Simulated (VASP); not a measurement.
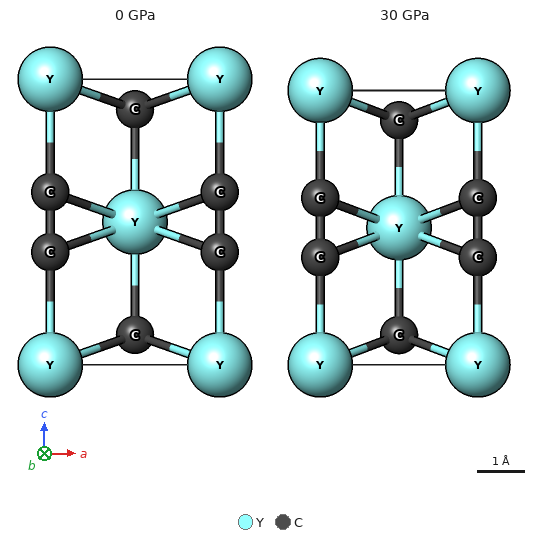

A crystal of YC$_{2}$ (set up in I4/mmm), relaxed (cell and atoms) at several target pressures. The picture shows the first and the last member. A ball-and-stick model of the conventional cell (2 times the calculation's cell), seen along the b axis. Lengths and directions refer to the drawn axes.

Computed with VASP 6.6.1: PBE, VASP PAW PBE potentials, recommended. (plane-wave cutoff 600 eV; k-point mesh 10 × 10 × 10; occupations fermi-dirac; smearing width 0.05 eV; no spin polarisation)

```
pressure (GPa)  volume (Å³/atom)  a (Å)  c (Å)
             0            13.941  3.675  6.193
             2            13.692  3.648  6.172
             5            13.356  3.612  6.142
            10                 ?      ?      ?
            20            12.147  3.480  6.017
            30            11.580  3.417  5.949
```

Estimate the missing row from the others, and compare with the calculation.

Murnaghan's form V = V₀(1 + B′P/B₀)^(−1/B′), with V₀ = 13.941 Å³ from the row at zero pressure, fits the other rows with B₀ = 107 GPa and B′ = 4.19 (largest miss 0.004 Å³). At 10 GPa it gives 13.941 × (1 + 4.19 × 10/107)^(−1/4.19) = 12.884 Å³ per atom. The calculation gives 12.884 Å³/atom (a = 3.561 Å, c = 6.095 Å). The estimate is right to the digits shown. From the first member to the last: Y–Y 3.675 → 3.417 Å, C–Y 2.679 → 2.501 Å, C–Y 2.446 → 2.329 Å.

The whole series:

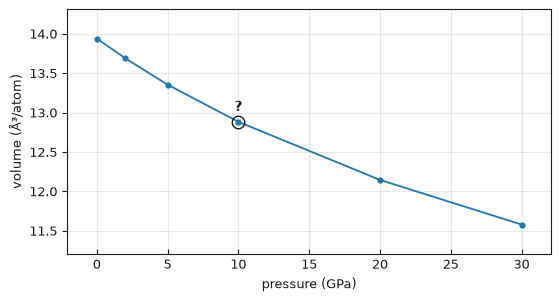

Run times: 6 timed runs behind this (PBE cell relaxation; inputs of 3 atoms) took 2.8 to 12 min of wall time each (median 5.7 min), on one MPI rank of AMD EPYC 7R13 (Zen 3). Launch command: `mpirun -np 1 vasp_std > vasp.out`. The hosts were shared with other jobs, which can slow a run.
